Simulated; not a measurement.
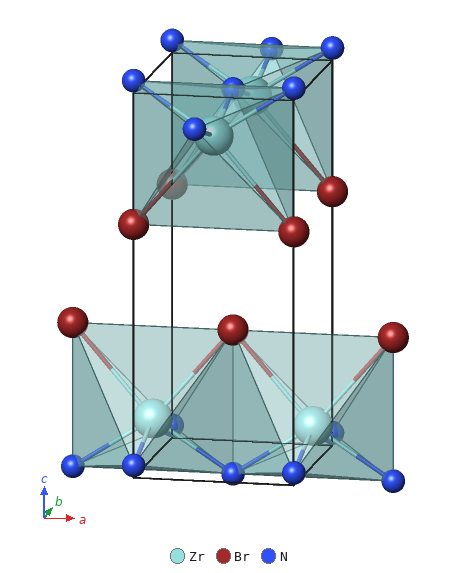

Polyhedral drawing of the structure, looking slightly off an axis. The conventional unit cell is outlined; an atom on or near a face, edge or corner is repeated at each equivalent position. Some neighbours outside the box are added.

ZrBrN, space group Pmmn (No. 59), a = 3.612 Å, b = 4.103 Å, c = 8.699 Å, α = 90.00°, β = 90.00°, γ = 90.00°. The model was built from a structure listed in the Materials Project. Earlier steps of the study may have refined or changed the cell and positions. It was the input of a calculation with the program.

This one geometry was computed with an electronic-structure code (DFT, plane waves, PAW) at six levels of theory: PBE, PBE0, dielectric-dependent PBE0 (fraction 1/eps_inf of PBE), LC-wPBE, r2SCAN and LDA.

**Which level gives the highest pressure at this volume, and what does that say about its equilibrium volume?**

Highest: PBE (1.9 GPa), which points to the largest equilibrium volume. Lowest, with the smallest volume: LDA (-3.8 GPa). Levels within 0.5 GPa of each other can't be told apart.

**How does the band gap change with the level of theory?**

LDA: a gap of 1.73 eV, direct; PBE: a gap of 1.82 eV, direct; r2SCAN: a gap of 2.22 eV, direct; dielectric-dependent PBE0 (fraction 1/eps_inf of PBE): a gap of 3.03 eV, direct; PBE0: a gap of 3.60 eV, direct; LC-wPBE: a gap of 7.89 eV, direct.

**Collect the results in a table.**

| level | cutoff (eV) | k-mesh of the run's cell | gap (eV) | pressure (GPa) |
| --- | --- | --- | --- | --- |
| PBE | 420 | 8×6×4 | 1.82 | 1.9 |
| PBE0 | 420 | 4×4×2 | 3.60 | -0.1 |
| dielectric-dependent PBE0 (fraction 1/eps_inf of PBE) | 420 | 4×4×2 | 3.03 | 0.5 |
| LC-wPBE | 420 | 4×4×2 | 7.89 | -1.4 |
| r2SCAN | 500 | 8×6×4 | 2.22 | 0.9 |
| LDA | 420 | 8×6×4 | 1.73 | -3.8 |

Gaps are taken on the k-mesh, the band path or extra points of each run.

Timing: 6 timed runs behind this (inputs of 6 atoms) took 5.1 to 77 s of wall time each (median 25 s), on 2 threads of AMD EPYC 7R13 (Zen 3), plus one NVIDIA H100 GPU for 3 of the runs. Of these: LDA single point, 5.1 s on 2 threads; PBE band structure, 7.8 s on 2 threads; r2SCAN single point, 13 s on 2 threads; LC-wPBE single point, 38 s on one NVIDIA H100 GPU, with 2 threads; PBE0 single point, 60 s on one NVIDIA H100 GPU, with 2 threads. Each time covers all that its run computed. The hosts were shared, so the times are rough. The program was a development build.
